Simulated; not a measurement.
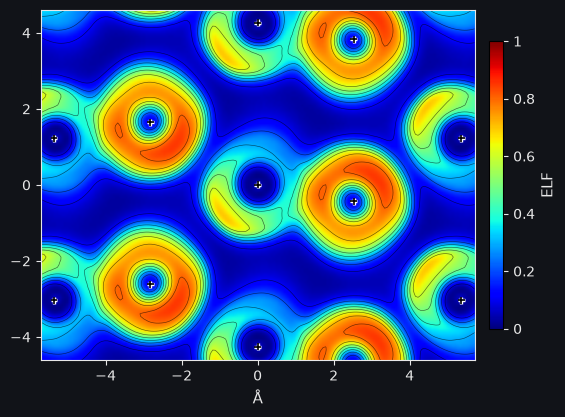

The ELF on a plane through atoms (crosses mark nuclei in the plane).

Method: DFT PBEsol, scalar-relativistic, plane waves, PAW.

Candidates:
A. Ga2SbAs, a = 4.17 Å, b = 4.17 Å, c = 20.43 Å, α = 90.00°, β = 90.00°, γ = 120.00°. Space group R3m.
B. GeSe, a = 10.71 Å, b = 3.85 Å, c = 4.26 Å, α = 90.00°, β = 90.00°, γ = 90.00°. Space group Pnma.

**Which candidate gave the map?**

Candidate B: GeSe on the (010) plane of the conventional cell, which holds Ge and Se. Ge–Se (2.57 Å): the ELF is about 0.65 at the midpoint.

Run times: of two timed runs behind this (PBEsol cell relaxation), the shorter needed 2.4 min of wall time and the longer 4.3 min, on one thread of Intel Xeon 6975P-C (Granite Rapids). Shared hosts; development build.
